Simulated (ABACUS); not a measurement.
Run report: ZnS, geometry relaxation (part 1 of 2)

The run: geometry relaxation of ZnS (F-43m, 2 atoms in the cell). Method and program: Kohn-Sham DFT of a periodic cell, rSCAN, SG15 ONCV 1.2 PBE, no spin polarisation (ABACUS 3.10.1).

The structure derives from an entry of the Crystallography Open Database.

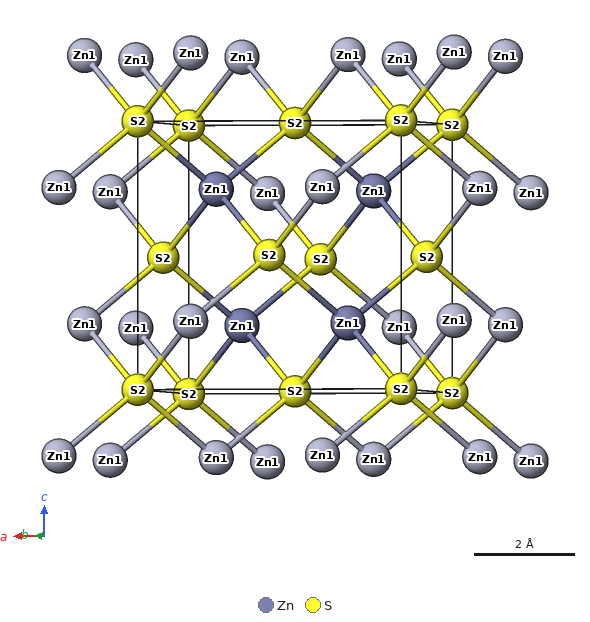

Figure 1. The structure as given in the input (ball-and-stick view of the cell 4 times as large as that of the calculation, set on its symmetry axes, seen at an oblique angle; neighbours outside the cell are drawn fainter; atoms are numbered from 1 in the order of the input). Near neighbours in the crystal (not all of them lie inside the picture): Zn has 4 S at 2.34 Å; S has 4 Zn at 2.34 Å.

### Results in brief

```csv
quantity,value
outcome,converged
space group (tolerance 0.01 Å),F-43m (216)
electrons treated,26
free energy,−5730.0678 eV
Fermi energy,8.536 eV
gap on the k-point mesh,2.59 eV
pressure,−0.20 GPa
final volume,39.43 Å³
largest force (length of the vector) at the end,under 0.001 eV/Å
final cell,"a = 3.820 Å, b = 3.820 Å, c = 3.820 Å, α = 60.00°, β = 60.00°, γ = 60.00°"
hardware,"4 threads of Intel Xeon (Sapphire Rapids), 16 GiB of memory available, shared host"
```

### Input
```python
"""Relaxation by an ASE optimiser with ABACUS as a small file-based calculator."""
import re
import subprocess
import spglib
from ase import Atoms
import numpy as np
from ase.calculators.calculator import Calculator, all_changes
from ase.filters import FrechetCellFilter
from ase.io import read
from ase.optimize import LBFGS
from ase.stress import full_3x3_to_voigt_6_stress
from ase.units import Bohr, GPa

atoms = read("ZnS.cif")
cell, frac, numbers = spglib.standardize_cell((atoms.cell[:], atoms.get_scaled_positions(), atoms.numbers), to_primitive=True, symprec=1e-4)
atoms = Atoms(numbers=numbers, cell=cell, scaled_positions=frac, pbc=True)  # the primitive cell
atoms = atoms[(-atoms.numbers).argsort(kind="stable")]  # ABACUS lists atoms element by element
pseudo = {'Zn': 'Zn_ONCV_PBE-1.2.upf', 'S': 'S_ONCV_PBE-1.2.upf'}
orbital = {}
magmoms = None
kmesh = [6, 6, 6]
params = {
    'suffix': 'ZnS',
    'calculation': 'scf',
    'basis_type': 'pw',
    'pseudo_dir': './',
    'symmetry': 1,
    'dft_functional': 'MGGA_X_RSCAN+MGGA_C_RSCAN',
    'ecutwfc': 97,
    'pseudo_rcut': 10,
    'nspin': 1,
    'nbands': 17,
    'ks_solver': 'dav',
    'smearing_method': 'fd',
    'smearing_sigma': 0.00367493,
    'scf_thr': 1e-08,
    'scf_nmax': 100,
    'mixing_type': 'broyden',
    'mixing_beta': 0.7,
    'cal_force': 1,
    'cal_stress': 1,
    'mixing_tau': 1,
    'kpar': 4,
}


def write_input(atoms):
    symbols = atoms.get_chemical_symbols()
    elements = list(dict.fromkeys(symbols))
    lines = ["ATOMIC_SPECIES"] + [f"{e} {atoms.get_masses()[symbols.index(e)]:.4f} {pseudo[e]}" for e in elements]
    if orbital:
        lines += ["", "NUMERICAL_ORBITAL"] + [orbital[e] for e in elements]
    lines += ["", "LATTICE_CONSTANT", f"{1 / Bohr:.10f}", "", "LATTICE_VECTORS"]
    lines += [" ".join(f"{x:.10f}" for x in v) for v in atoms.cell]
    lines += ["", "ATOMIC_POSITIONS", "Direct"]
    for e in elements:
        lines += ["", e, "0.0", str(symbols.count(e))]
        for i, p in enumerate(atoms.get_scaled_positions(wrap=False)):
            if symbols[i] == e:
                mag = "" if magmoms is None else " mag " + " ".join(str(x) for x in (magmoms[i] if isinstance(magmoms[i], list) else [magmoms[i]]))
                lines.append(" ".join(f"{x:.10f}" for x in p) + " 1 1 1" + mag)
    open("STRU", "w").write("\n".join(lines) + "\n")
    open("KPT", "w").write("K_POINTS\n0\nGamma\n%d %d %d 0 0 0\n" % tuple(kmesh))
    open("INPUT", "w").write("INPUT_PARAMETERS\n" + "".join(f"{k:<20s}{v}\n" for k, v in params.items()))


class Abacus(Calculator):
    implemented_properties = ["energy", "free_energy", "forces", "stress"]

    def calculate(self, atoms=None, properties=("energy",), system_changes=all_changes):
        super().calculate(atoms, properties, system_changes)
        write_input(self.atoms)
        subprocess.run(['mpirun', '-np', '4', 'abacus'], check=True)
        log = open("OUT.ZnS/running_scf.log").read()
        if "charge density convergence is achieved" not in log:
            raise RuntimeError("SCF not converged")
        rows = lambda title, n: np.array([l.split()[-3:] for l in log.split(title)[-1].split("\n")[2:2 + n]], float)
        energy = float(re.findall(r"FINAL_ETOT_IS (\S+)", log)[-1])
        stress = -rows("TOTAL-STRESS", 3) / 10 * GPa  # ABACUS prints kbar, compression positive
        self.results = dict(energy=energy, free_energy=energy, forces=rows("TOTAL-FORCE", len(self.atoms)), stress=full_3x3_to_voigt_6_stress(stress))


atoms.calc = Abacus()
opt = LBFGS(FrechetCellFilter(atoms), logfile="opt.log", trajectory="relax.traj")
print("optimiser converged:", opt.run(fmax=0.03, steps=60))
```

### File ZnS.cif
```
data_ZnS
_cell_length_a 5.40400000
_cell_length_b 5.40400000
_cell_length_c 5.40400000
_cell_angle_alpha 90.00000000
_cell_angle_beta 90.00000000
_cell_angle_gamma 90.00000000
_space_group_name_H-M_alt 'F-43m'
_space_group_name_Hall 'F -4 2 3'
_space_group_IT_number 216
loop_
_space_group_symop_operation_xyz
'x,y,z'
'y,-x,-z'
'-x,-y,z'
'-y,x,-z'
'x,-y,-z'
'y,x,z'
'-x,y,-z'
'-y,-x,z'
'z,x,y'
'-z,y,-x'
'z,-x,-y'
'-z,-y,x'
'-z,x,-y'
'z,y,x'
'-z,-x,y'
'z,-y,-x'
'y,z,x'
'-x,-z,y'
'-y,z,-x'
'x,-z,-y'
'-y,-z,x'
'x,z,y'
'y,-z,-x'
'-x,z,-y'
'x,y+1/2,z+1/2'
'y,-x+1/2,-z+1/2'
'-x,-y+1/2,z+1/2'
'-y,x+1/2,-z+1/2'
'x,-y+1/2,-z+1/2'
'y,x+1/2,z+1/2'
'-x,y+1/2,-z+1/2'
'-y,-x+1/2,z+1/2'
'z,x+1/2,y+1/2'
'-z,y+1/2,-x+1/2'
'z,-x+1/2,-y+1/2'
'-z,-y+1/2,x+1/2'
'-z,x+1/2,-y+1/2'
'z,y+1/2,x+1/2'
'-z,-x+1/2,y+1/2'
'z,-y+1/2,-x+1/2'
'y,z+1/2,x+1/2'
'-x,-z+1/2,y+1/2'
'-y,z+1/2,-x+1/2'
'x,-z+1/2,-y+1/2'
'-y,-z+1/2,x+1/2'
'x,z+1/2,y+1/2'
'y,-z+1/2,-x+1/2'
'-x,z+1/2,-y+1/2'
'x+1/2,y,z+1/2'
'y+1/2,-x,-z+1/2'
'-x+1/2,-y,z+1/2'
'-y+1/2,x,-z+1/2'
'x+1/2,-y,-z+1/2'
'y+1/2,x,z+1/2'
'-x+1/2,y,-z+1/2'
'-y+1/2,-x,z+1/2'
'z+1/2,x,y+1/2'
'-z+1/2,y,-x+1/2'
'z+1/2,-x,-y+1/2'
'-z+1/2,-y,x+1/2'
'-z+1/2,x,-y+1/2'
'z+1/2,y,x+1/2'
'-z+1/2,-x,y+1/2'
'z+1/2,-y,-x+1/2'
'y+1/2,z,x+1/2'
'-x+1/2,-z,y+1/2'
'-y+1/2,z,-x+1/2'
'x+1/2,-z,-y+1/2'
'-y+1/2,-z,x+1/2'
'x+1/2,z,y+1/2'
'y+1/2,-z,-x+1/2'
'-x+1/2,z,-y+1/2'
'x+1/2,y+1/2,z'
'y+1/2,-x+1/2,-z'
'-x+1/2,-y+1/2,z'
'-y+1/2,x+1/2,-z'
'x+1/2,-y+1/2,-z'
'y+1/2,x+1/2,z'
'-x+1/2,y+1/2,-z'
'-y+1/2,-x+1/2,z'
'z+1/2,x+1/2,y'
'-z+1/2,y+1/2,-x'
'z+1/2,-x+1/2,-y'
'-z+1/2,-y+1/2,x'
'-z+1/2,x+1/2,-y'
'z+1/2,y+1/2,x'
'-z+1/2,-x+1/2,y'
'z+1/2,-y+1/2,-x'
'y+1/2,z+1/2,x'
'-x+1/2,-z+1/2,y'
'-y+1/2,z+1/2,-x'
'x+1/2,-z+1/2,-y'
'-y+1/2,-z+1/2,x'
'x+1/2,z+1/2,y'
'y+1/2,-z+1/2,-x'
'-x+1/2,z+1/2,-y'
loop_
_atom_site_label
_atom_site_type_symbol
_atom_site_symmetry_multiplicity
_atom_site_Wyckoff_symbol
_atom_site_fract_x
_atom_site_fract_y
_atom_site_fract_z
_atom_site_occupancy
Zn1 Zn 4 c 0.2500000000 0.2500000000 0.2500000000 1
S1 S 4 a 0.0000000000 0.0000000000 0.0000000000 1
```

### File INPUT
```
INPUT_PARAMETERS
suffix              ZnS
calculation         scf
basis_type          pw
pseudo_dir          ./
symmetry            1
dft_functional      MGGA_X_RSCAN+MGGA_C_RSCAN
ecutwfc             97
pseudo_rcut         10
nspin               1
nbands              17
ks_solver           dav
smearing_method     fd
smearing_sigma      0.00367493
scf_thr             1e-08
scf_nmax            100
mixing_type         broyden
mixing_beta         0.7
cal_force           1
cal_stress          1
mixing_tau          1
kpar                4
```

### File STRU
```
ATOMIC_SPECIES
Zn 65.3800 Zn_ONCV_PBE-1.2.upf
S 32.0600 S_ONCV_PBE-1.2.upf

LATTICE_CONSTANT
1.8897261258

LATTICE_VECTORS
0.0000000000 2.7013948816 2.7013948816
2.7013948816 0.0000000000 2.7013948816
2.7013948816 2.7013948816 0.0000000000

ATOMIC_POSITIONS
Direct

Zn
0.0
1
0.2500000000 0.2500000000 0.2500000000 1 1 1

S
0.0
1
0.0000000000 0.0000000000 -0.0000000000 1 1 1
```

### File KPT
```
K_POINTS
0
Gamma
6 6 6 0 0 0
```

Launched with:
```bash
OMP_NUM_THREADS=1 python run_abacus.py > log
```

### What the program printed
```
ABACUS v3.10.1

               Atomic-orbital Based Ab-initio Computation at UStc

 ------------------------------------------------------------------------------------

 READING GENERAL INFORMATION
                           global_out_dir = OUT.ZnS/
                           global_in_card = INPUT
                               pseudo_dir = ./
                              orbital_dir =
                                    DSIZE = 4
                                    GSIZE = 1

 READING UNITCELL INFORMATION
                                    ntype = 2
                  lattice constant (Bohr) = 1.88973
              lattice constant (Angstrom) = 1

 READING ATOM TYPE 1
                               atom label = Zn
                      L=0, number of zeta = 1
                      L=1, number of zeta = 1
                      L=2, number of zeta = 1
             number of atom for this type = 1

 READING ATOM TYPE 2
                               atom label = S
                      L=0, number of zeta = 1
                      L=1, number of zeta = 1
                      L=2, number of zeta = 1
             number of atom for this type = 1

                        TOTAL ATOM NUMBER = 2
DIRECT COORDINATES
    atom                   x                   y                   z     mag                  vx                  vy                  vz
taud_Zn1            0.2500000000        0.2500000000        0.2500000000  0.0000        0.0000000000        0.0000000000        0.0000000000
taud_S1            0.0000000000        0.0000000000        0.0000000000  0.0000        0.0000000000        0.0000000000        0.0000000000

                          Volume (Bohr^3) = 266.067
                             Volume (A^3) = 39.427

 Lattice vectors: (Cartesian coordinate: in unit of a_0)
                   +0            +2.70139            +2.70139
             +2.70139                  +0            +2.70139
             +2.70139            +2.70139                  +0
 Reciprocal vectors: (Cartesian coordinate: in unit of 2 pi/a_0)
             -0.18509            +0.18509            +0.18509
             +0.18509            -0.18509            +0.18509
             +0.18509            +0.18509            -0.18509
 The esolver type has been set to : ksdft_pw

                PAO radial cut off (Bohr) = 10

 Read in pseudopotential file is Zn_ONCV_PBE-1.2.upf
                     pseudopotential type = NC
          exchange-correlation functional = PBE
                 nonlocal core correction = 0
                        valence electrons = 20
                                     lmax = 2
                           number of zeta = 0
                     number of projectors = 6
                           L of projector = 0
                           L of projector = 0
                           L of projector = 1
                           L of projector = 1
                           L of projector = 2
                           L of projector = 2
 XC functional updated to : MGGA_X_RSCAN+MGGA_C_RSCAN
          exchange-correlation functional = MGGA_X_RSCAN+MGGA_C_RSCAN
                PAO radial cut off (Bohr) = 10

 Read in pseudopotential file is S_ONCV_PBE-1.2.upf
                     pseudopotential type = NC
          exchange-correlation functional = PBE
                 nonlocal core correction = 0
                        valence electrons = 6
                                     lmax = 1
                           number of zeta = 0
                     number of projectors = 4
                           L of projector = 0
                           L of projector = 0
                           L of projector = 1
                           L of projector = 1
 XC functional updated to : MGGA_X_RSCAN+MGGA_C_RSCAN
          exchange-correlation functional = MGGA_X_RSCAN+MGGA_C_RSCAN
     initial pseudo atomic orbital number = 0

 SETUP THE ELECTRONS NUMBER
            electron number of element Zn = 20
      total electron number of element Zn = 20
             electron number of element S = 6
       total electron number of element S = 6
            AUTOSET number of electrons:  = 26
                           occupied bands = 13
                                   NBANDS = 17
                                   NLOCAL = 18

%%%%%%%%%%%%%%%%%%%%%%%%%%%%%%%%%%%%%%%%%%%%%%%%%%%%%%%%%%%%%%%%%%%%%%%%%%%%%%%%%%%%%%%%%%%%%%%%%%%%%%%%%%
 Warning: the number of valence electrons in pseudopotential > 12 for Zn: [Ar] 3d10 4s2
 Pseudopotentials with additional electrons can yield (more) accurate outcomes, but may be less efficient.
 If you're confident that your chosen pseudopotential is appropriate, you can safely ignore this warning.
%%%%%%%%%%%%%%%%%%%%%%%%%%%%%%%%%%%%%%%%%%%%%%%%%%%%%%%%%%%%%%%%%%%%%%%%%%%%%%%%%%%%%%%%%%%%%%%%%%%%%%%%%%

 SETUP THE PLANE WAVE BASIS
 energy cutoff for charge/potential (unit:Ry) = 388
            fft grid for charge/potential = [ 45, 45, 45 ]
                        fft grid division = [ 1, 1, 1 ]
        big fft grid for charge/potential = [ 45, 45, 45 ]
                                     nbxx = 91125
                                     nrxx = 91125

 SETUP PLANE WAVES FOR CHARGE/POTENTIAL
                    number of plane waves = 34333
                         number of sticks = 1393

 PARALLEL PW FOR CHARGE/POTENTIAL
     PROC   COLUMNS(POT)             PW
        1           1393          34333
 --------------- sum -------------------
        1           1393          34333
                            number of |g| = 343
                                  max |g| = 35.0803
                                  min |g| = 0

----------- Double Check Mixing Parameters Begin ------------
mixing_type: broyden
mixing_beta: 0.7
mixing_gg0: 1
mixing_gg0_min: 0.1
mixing_ndim: 8
----------- Double Check Mixing Parameters End ------------

 LATTICE VECTORS: (CARTESIAN COORDINATE: IN UNIT OF A0)
                   +0            +2.70139            +2.70139
             +2.70139                  +0            +2.70139
             +2.70139            +2.70139                  +0
                       right hand lattice = 1
                                   NORM_A = 3.82035
                                   NORM_B = 3.82035
                                   NORM_C = 3.82035
                           ALPHA (DEGREE) = 60
                           BETA  (DEGREE) = 60
                           GAMMA (DEGREE) = 60

 The lattice vectors have been changed (STRU_SIMPLE.cif)

(for optimal symmetric configuration:)
                             BRAVAIS TYPE = 3
                     BRAVAIS LATTICE NAME = 03. Cubic F (face-centered)
                                    ibrav = 3
                                    IBRAV = 3
                                  BRAVAIS = FACE CENTERED CUBIC
                       LATTICE CONSTANT A = 5.40279
Original cell was already a primitive cell.
                        ROTATION MATRICES = 48
              PURE POINT GROUP OPERATIONS = 24
                   SPACE GROUP OPERATIONS = 24
                                       C2 = 3
                                       C3 = 8
                                       C4 = 0
                                       C6 = 0
                                       S1 = 6
                                       S3 = 0
                                       S4 = 6
                                       S6 = 0
                              POINT GROUP = T_d
                                       C2 = 3
                                       C3 = 8
                                       C4 = 0
                                       C6 = 0
                                       S1 = 6
                                       S3 = 0
                                       S4 = 6
                                       S6 = 0
               POINT GROUP IN SPACE GROUP = T_d
```
